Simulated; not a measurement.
Geometry relaxation of Ga₄N₄F (part 1 of 4)

The run: geometry relaxation of Ga₄N₄F (slab, 9 atoms in the cell). Method and program: DFT PBEsol, scalar-relativistic, plane waves, PAW, spin-polarised.

The structure derives from an entry of the Crystallography Open Database. The input holds or restrains some coordinates. It belongs to a series of runs on one base structure; here: F put at a top Ga site. Figures and captions count atoms from 1; the log counts them from 0 in places.

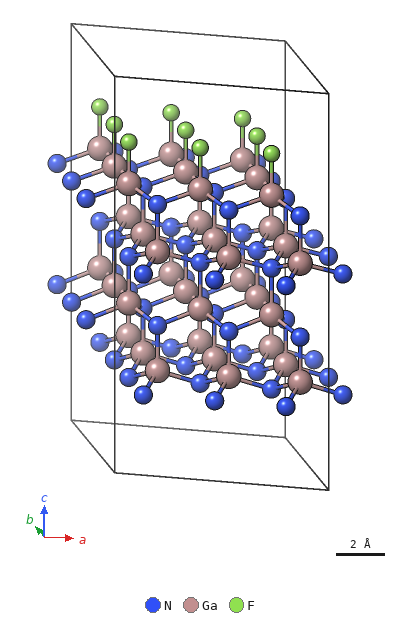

Figure 1. The structure as given in the input (ball-and-stick view of the 3 × 3 repeat of the cell, with the vacuum cut short, seen slightly off an axis; bonded neighbours outside the cell are drawn too). An atom can appear more than once, as a periodic image.

The input:
```yaml
crystal:
  lattice:
    - [3.1825784922, 0.0, 0.0]
    - [-1.5912892461, 2.7561938238, 0.0]
    - [0.0, 0.0, 27.4179595832]
  atoms:
    - { symbol: "N", position: [0.3333333333, 0.6666666667, 0.3100157754] }
    - { symbol: Ga, position: [0.6666666667, 0.3333333333, 0.3333515916] }
    - { symbol: "N", position: [0.6666666667, 0.3333333333, 0.404578357] }
    - { symbol: Ga, position: [0.3333333333, 0.6666666667, 0.4279141731] }
    - { symbol: "N", position: [0.3333333333, 0.6666666667, 0.5015474984] }
    - { symbol: Ga, position: [0.6666666667, 0.3333333333, 0.5217419652] }
    - { symbol: "N", position: [0.6666666667, 0.3333333333, 0.5965440638] }
    - { symbol: Ga, position: [0.3333333333, 0.6666666667, 0.617260617] }
    - { symbol: F, position: [0.3333333333, 0.6666666667, 0.6829110165], spin: 1.0 }
basis:
  ecutwfc: 420
kpoints:
  mp_grid: { grid: [9, 9, 1] }
hamiltonian:
  xc: pbesol
scf:
  occupations: { method: gaussian, width: 0.05 }
output:
  forces: true
  eigenvalues: true
  populations: true
  write_density: true
  write_potential: true
  elf: true
  volumetric_format: npy
magnetization:
  spin_polarized: true
relax:
  adjacent_minimum: "off"
  f_tol: 0.03
  max_steps: 70
  constraints: [{ sites: [0, 1, 2, 3] }]
efield:
  axis: 3
  dipole_correction: true
  ramp_width: 0.04
```

Run as:
```bash
dft run input.yaml --threads 2 --pin off --max-ram 5120MiB --backend cpu --events-out ev --progress --plain --runs-dir out
```

Output:
```
Engine: dft, x86_64-unknown-linux-gnu
Pseudopotentials: kind: paw
Pseudopotential: N, paw, valence charge 5, recommended cutoff 420 eV (normal), N.paw
Pseudopotential: Ga, paw, valence charge 13, recommended cutoff 420 eV (normal), Ga.paw
Pseudopotential: F, paw, valence charge 7, recommended cutoff 420 eV (normal), F.paw
Functional definition: PBEsol
  exchange = pbesol_x
  correlation = pbesol_c
Crystal: 9 atoms, lattice volume = 240.505 Å³
Basis set: ecut = 420 eV, 4723 PW (Γ), exchange–correlation on 48×48×384 points (8 copies of the dense FFT grid, shifted against one another)
Bands: 49, of which v1, the nominal top of the filled ones, is band 40 counted from 1 (39 counted from 0)
Symmetry: 6 space group operations
k-points: 12 of 81 (time reversal used)
Non-local potential: N, projectors of the file, l = 0: 2, l = 1: 2, l = 2: 1
Non-local potential: Ga, projectors of the file, l = 0: 2, l = 1: 2, l = 2: 3, l = 3: 1
Non-local potential: F, projectors of the file, l = 0: 2, l = 1: 2, l = 2: 1
PAW form: soft (Blöchl's): semilocal exchange-correlation on the pseudo side does not see the compensation charge
PAW frozen core: N, regenerated for the run's functional, and the local potential with it (the file was generated under x = pbe(κ = 0.804, μ = 0.2195149727645171), c = pbe(β = 0.06672455060314922))
PAW frozen core: Ga, regenerated for the run's functional, and the local potential with it (the file was generated under x = pbe(κ = 0.804, μ = 0.2195149727645171), c = pbe(β = 0.06672455060314922))
PAW frozen core: F, regenerated for the run's functional, and the local potential with it (the file was generated under x = pbe(κ = 0.804, μ = 0.2195149727645171), c = pbe(β = 0.06672455060314922))
PAW one-centre angular grid: N, 110 points (default); XC on 64 Gauss nodes
PAW one-centre angular grid: Ga, 590 points (default); XC on 64 Gauss nodes
PAW one-centre angular grid: F, 110 points (default); XC on 64 Gauss nodes
Initial density: superposition of atomic densities (neutral atoms: chi_scale 0, normalization atom)
Starting moments: Σ|m| = 1 μB on 1 of 9 sites
Initial wavefunctions: pseudopotential atomic-orbital guess
Functional: x = pbesol(κ = 0.804, μ = 0.12345679012345678), c = pbesol(β = 0.046)
```

Timing: the PBEsol relaxation behind this (9 atoms in its input) took 2.5 min of wall time on 2 threads of AMD EPYC 7R43 (Zen 3), with a peak memory of 0.68 GiB. The host was shared, and the program was a development build.
